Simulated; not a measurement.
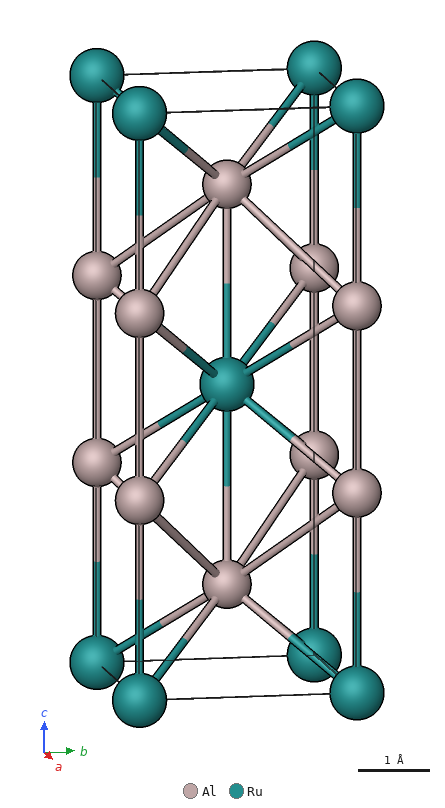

The figure gives a ball-and-stick picture of the atoms, viewed slightly off an axis. Thin lines show the conventional unit cell, with boundary atoms drawn in all their periodic places. Cell: a = 3.15 Å, b = 3.15 Å, c = 8.47 Å, α = 90.00°, β = 90.00°, γ = 90.00°.

Source of the structure: a structure listed in the Materials Project. Earlier steps of the study may have refined or changed the cell and positions. It was run through an electronic-structure code as a DFT input.

### What structure is drawn here?

Formula: Al2Ru. Space group: I4/mmm (No. 139). Lattice: body-centred tetragonal. Content of the cell: 4 Al, 2 Ru (Z = 2). Counting atoms within bonding range gives coordination numbers of Al 10 and Ru 10. Not all metal-metal contacts are counted.

Calculation details: unnamed code, DFT r2SCAN, scalar-relativistic, plane waves, PAW; plane waves up to 500 eV, k-points about 0.16 Å⁻¹ apart, Gaussian smearing of 0.1 eV, no spin polarisation.

### Predict the gap.

A metal: bands cross the Fermi level.

### Predict the Bader charges.

Al +1.57 e; Ru -3.13 e.

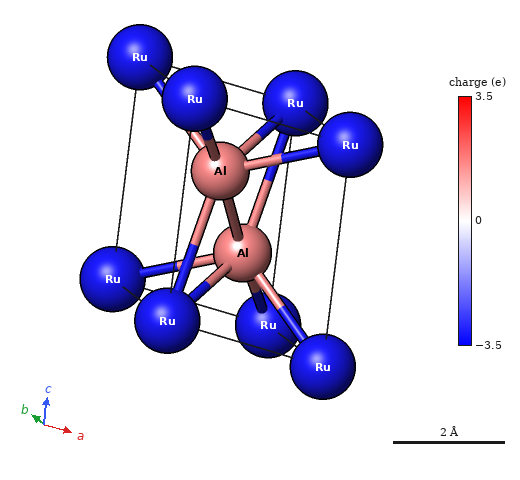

The atoms coloured by those charges. The run's cell of 3 atoms is drawn in a reduced setting, so axes and origin can differ from the first picture.

### Is this the optimised geometry for these settings?

No. The largest force is 0.06 eV/Å, on Al. The pressure is -3.8 GPa, so the cell would contract.

Timing: the r2SCAN single point behind this (3 atoms in its input) took 2.4 min (wall time) on one thread of Arm Neoverse V2. The command was `dft run input.yaml --threads 1 --pin off --max-ram 2560MiB --backend cpu --events-out ev --progress --plain --runs-dir out`. The host was shared, and the program was a development build.
